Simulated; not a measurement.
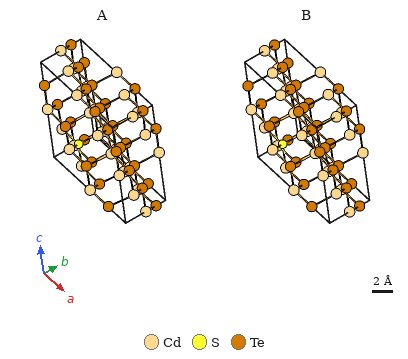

Two geometries of a defect cell of composition Cd$_{16}$Te$_{15}$S, drawn at one scale. One is the start of a relaxation, the other its converged end. The picture is a ball-and-stick view of the cell of the calculation (origin shifted), seen slightly off an axis.

Computed with DFT PBE, scalar-relativistic, plane waves, PAW. (plane-wave cutoff 420 eV; k-point mesh 2 × 2 × 2; occupations gaussian; smearing width 0.02 eV; mesh shifted by (0.5, 0.5, 0.5); no spin polarisation; atoms relaxed in a fixed cell; force threshold 0.03 eV/Å; at most 40 steps)

### Which one is relaxed?

Structure A is the relaxed one. The energy falls by 0.391 eV per cell of the calculation in 2 geometry steps. Largest force component: 0.43 eV/Å at the start, 0.025 eV/Å at the end. The largest moves, 0.23 Å, are those of Cd atoms. Largest moves by element: Cd 0.23 Å, Te 0.06 Å. S stays in place. The cell stays as it was. Among the contacts that change: Cd–S 2.867 → 2.633 Å, Cd–Te 2.867 → 2.898 Å, Cd–Te 2.867 → 2.871 Å. Among the angles between lasting bonds that change: Cd–Te–Cd 109.5° → 113.8°, Te–Cd–Te 109.5° → 105.3°, S–Cd–Te 109.5° → 113.4°.

Run time: the PBE relaxation behind this (32 atoms in its input) took 97 s on 8 threads of Arm Neoverse V1, with a peak memory of 3.8 GiB. Launch command: `dft run input.yaml --threads 8 --pin off --max-ram 16384MiB --backend cpu --events-out ev --progress --plain --runs-dir out`. The host was shared, and the program was a development build.
